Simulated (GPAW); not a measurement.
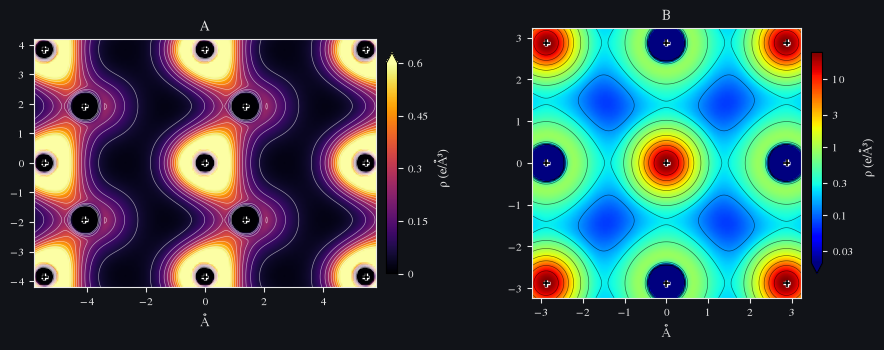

The valence charge density (pseudo) of 2 systems, each on a plane through atoms (crosses mark nuclei in the plane).

Computed with Kohn-Sham DFT of a periodic cell, LDA, GPAW PAW data sets (gpaw-data 1.2.1) in GPAW.

System 1: AlP, the (011) plane of the conventional cell. Space group F-43m.

```
P Al
1.0
     5.45100    0.00000    0.00000
     0.00000    0.00000   -5.45100
     0.00000    5.45100    0.00000
P Al
4 4
Cartesian
  4.0882 1.3627 -4.0882
  1.3627 4.0882 -4.0882
  1.3627 1.3627 -1.3627
  4.0882 4.0882 -1.3627
  2.7255 0.0000 -2.7255
  0.0000 2.7255 -2.7255
  0.0000 0.0000 0.0000
  2.7255 2.7255 0.0000
```

System 2: InAs, the (100) plane of the conventional cell. Space group Fm-3m; a cell that goes back to a database of computed crystals (as listed there, or changed since), not necessarily the ambient phase; computed pressure about −5 GPa in this cell.

```
CELL_PARAMETERS angstrom
5.75461 0.00000 0.00000
0.00000 5.75461 0.00000
0.00000 0.00000 5.75461
ATOMIC_POSITIONS crystal
In 0.50000 0.00000 0.00000
In 0.00000 0.50000 0.00000
In 0.00000 0.00000 0.50000
In 0.50000 0.50000 0.50000
As 0.00000 0.00000 0.00000
As 0.50000 0.50000 0.00000
As 0.50000 0.00000 0.50000
As 0.00000 0.50000 0.50000
```

> Match each panel to its system.

Panel A is system 1, AlP: the plane holds P and Al. Al–P (2.36 Å): ρ is about 0.52 e/Å³ halfway. Panel B is system 2, InAs: the plane holds In and As. In–As (2.88 Å): ρ is about 0.26 e/Å³ halfway.

Of two timed runs behind this (LDA single point; inputs of 2 atoms), the shorter took 10 s of wall time and the longer 17 s, on one thread of Arm Neoverse V1. The hosts were shared, so the times are rough.
